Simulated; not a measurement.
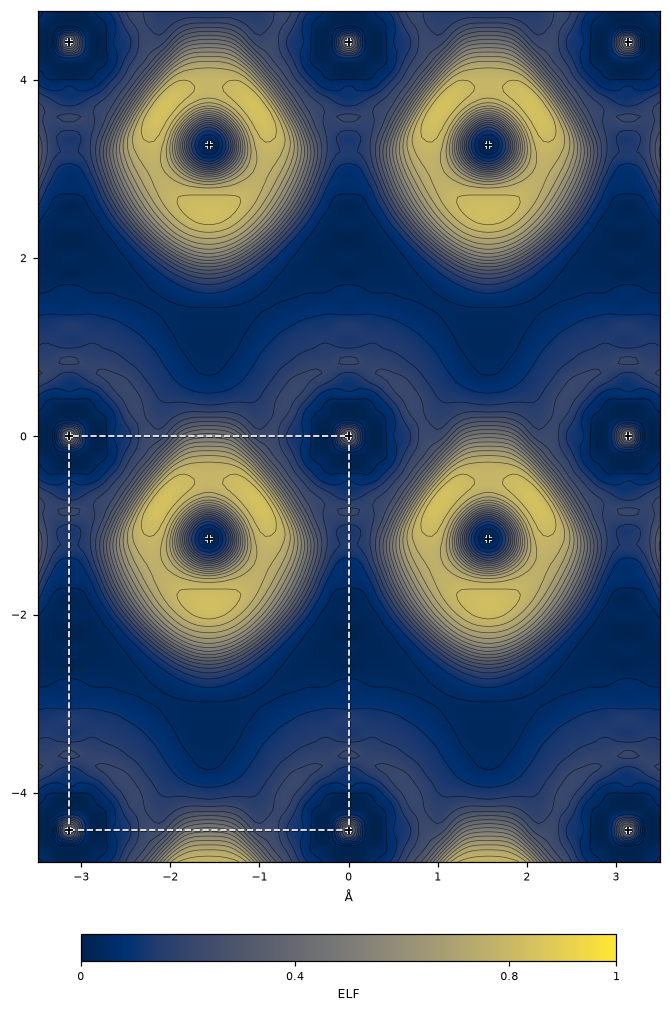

The electron localisation function on a plane through atoms (crosses mark nuclei in the plane).

Theory: DFT, HSE06, plane waves, PAW.

Candidates:
A. AlGaN2, a = 3.14 Å, b = 3.14 Å, c = 4.42 Å, α = 90.00°, β = 90.00°, γ = 90.00°. Space group P-4m2; a cell that goes back to a database of computed crystals (as listed there, or changed since), not necessarily the ambient phase; started from the database structure prototype, which need not be the ambient phase.
B. Na2Te, a = 5.15 Å, b = 5.15 Å, c = 7.58 Å, α = 90.00°, β = 90.00°, γ = 90.00°. Space group I4/mmm; started from the measured structure prototype, which need not be the ambient phase; changed on purpose from its base cell (uniaxial z strain +4.2%).
C. MgO, a = 2.85 Å, b = 5.09 Å, c = 2.92 Å, α = 90.00°, β = 117.57°, γ = 90.00°. Space group P2₁/m; started from the NiAs prototype, which need not be the ambient phase; changed on purpose from its base cell (shear xy strain -5.6%).

### Which system is this?

Candidate A: AlGaN2 on the (010) plane of the conventional cell, which holds Ga and N. Ga–N (1.95 Å): the ELF peaks at about 0.85 in the valence shell of N, 0.7 Å from its nucleus, and is about 0.45 at the midpoint.

Timing: 3 timed runs behind this (HSE06 single point; inputs of 3 to 4 atoms) needed 14 s to 2 min of wall time each, on 4 threads of Arm Neoverse N1. Launch command of the longest: `dft run input.yaml --threads 4 --pin off --max-ram 3686MiB --backend cpu --events-out ev --progress --plain --runs-dir out`. The hosts were shared, and the program was a development build.
